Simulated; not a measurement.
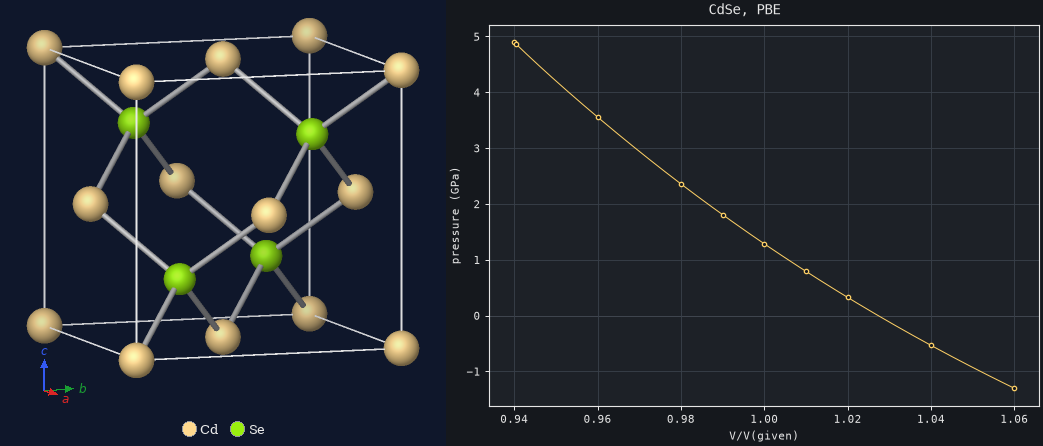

**Figure.** Pressure against V/V(given) for CdSe, space group F-43m (No. 216). The conventional cell is drawn beside the plot.

V(given) is 28.94 Å³/atom.

The pressure falls from 4.895 GPa at V/V(given) 0.9400 to −1.303 GPa at 1.0600, and changes sign near 1.028. The volume at zero pressure from a fit of the pressures is 29.7 Å³/atom. The bulk modulus from that fit is 44.8 GPa.

Method: periodic Kohn-Sham DFT of a crystal at fixed atoms, scaled to the stated factor times the given cell; pressure positive in compression. Level: PBE.

- method: frozen-core PAW
- relativity: scalar
- k mesh: 8×8×8
- occupations: Fermi–Dirac
- smearing width: 0.03 eV
- wave cutoff: 420 eV
- PAW set: soft_2

Cell as given: a = 4.342 Å, b = 4.342 Å, c = 4.342 Å, α = 60.00°, β = 60.00°, γ = 60.00°; 2 atoms.

Timing: 10 timed runs behind this (inputs of 2 atoms) took 5 to 26 s of wall time each (median 5.5 s), on one thread of Arm Neoverse V1. The hosts were shared, and the program was a development build.
